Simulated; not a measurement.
Cell and atoms:

```cif
data_structure
_symmetry_space_group_name_H-M 'P 1'
_symmetry_Int_Tables_number 1
_cell_length_a 4.1321
_cell_length_b 4.1374
_cell_length_c 3.8170
_cell_angle_alpha 90.000
_cell_angle_beta 90.000
_cell_angle_gamma 119.958
_cell_volume 56.54
loop_
_atom_site_label
_atom_site_type_symbol
_atom_site_fract_x
_atom_site_fract_y
_atom_site_fract_z
_atom_site_occupancy
Ba1 Ba 0.00000 0.00000 0.00000 1
```

**Before looking at a picture, describe the arrangement of atoms.**

The element is barium. Within 0.01 Å the space group is P6/mmm (No. 191), primitive hexagonal: simple hexagonal. The cell holds one atom. The coordination shell of Ba holds eight Ba at 3.82 to 4.14 Å. The bonds build a three-dimensional framework.

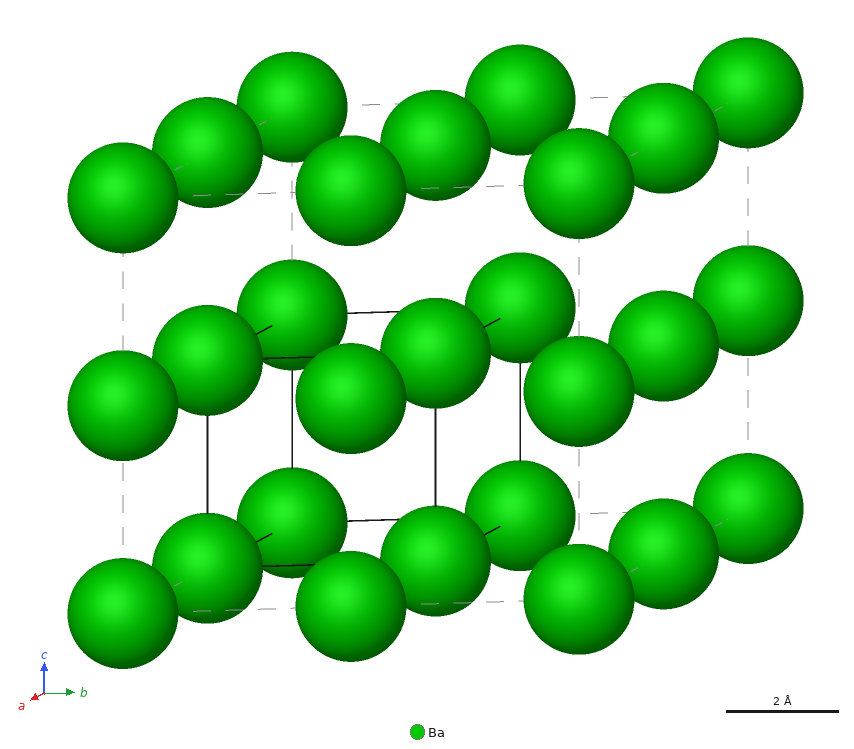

Drawn in the spheres-only manner and seen slightly off an axis. The unit cell (solid box) is repeated to 2×2×2 cells.

The cell started as a structure as deposited in the Crystallography Open Database. Earlier steps of the study, as a rule a relaxation of our own, may have changed the cell and positions, so they can lie some per cent off the listed ones. A calculation with the program used it as input.

Timing: the PBEsol single point behind this took 38 s on one thread of Arm Neoverse V1, with a peak memory of 0.6 GiB. Launch command: `dft run input.yaml --threads 1 --pin off --max-ram 2560MiB --backend cpu --events-out ev --progress --plain --runs-dir out`. The host was shared, so the time is rough. The program was a development build.
